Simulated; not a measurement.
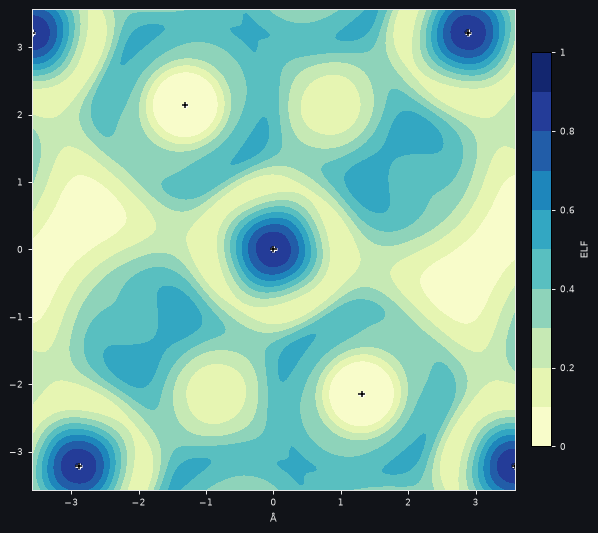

The electron localisation function on a plane through atoms (crosses mark nuclei in the plane).

Method: DFT r2SCAN, scalar-relativistic, plane waves, PAW.

Candidates:
A. FeGe, a = 4.99 Å, b = 4.99 Å, c = 4.12 Å, α = 90.00°, β = 90.00°, γ = 120.00°. Space group P6/mmm; a cell that goes back to a database of computed crystals (as listed there, or changed since), not necessarily the ambient phase; started from the FeGe prototype, which need not be the ambient phase; spin-polarised.
B. CrO2, a = 4.47 Å, b = 4.47 Å, c = 2.94 Å, α = 90.00°, β = 90.00°, γ = 90.00°. Space group P4₂/mnm; started from the CrO2 prototype; changed on purpose from its base cell (volume × 1.040); computed pressure about −9 GPa in this cell; spin-polarised.

### Which candidate gave the map?

Candidate A: FeGe on the (111) plane of the conventional cell, which holds Fe and Ge. Fe–Ge (2.51 Å): the ELF is about 0.40 at the midpoint.

Cost: of two timed runs behind this (inputs of 6 atoms), the shorter took 95 s of wall time and the longer 2.6 min, on 4 threads of Arm Neoverse N1. Of these: r2SCAN fixed-volume relaxation, 95 s. The hosts were shared with other jobs. The program was a development build.
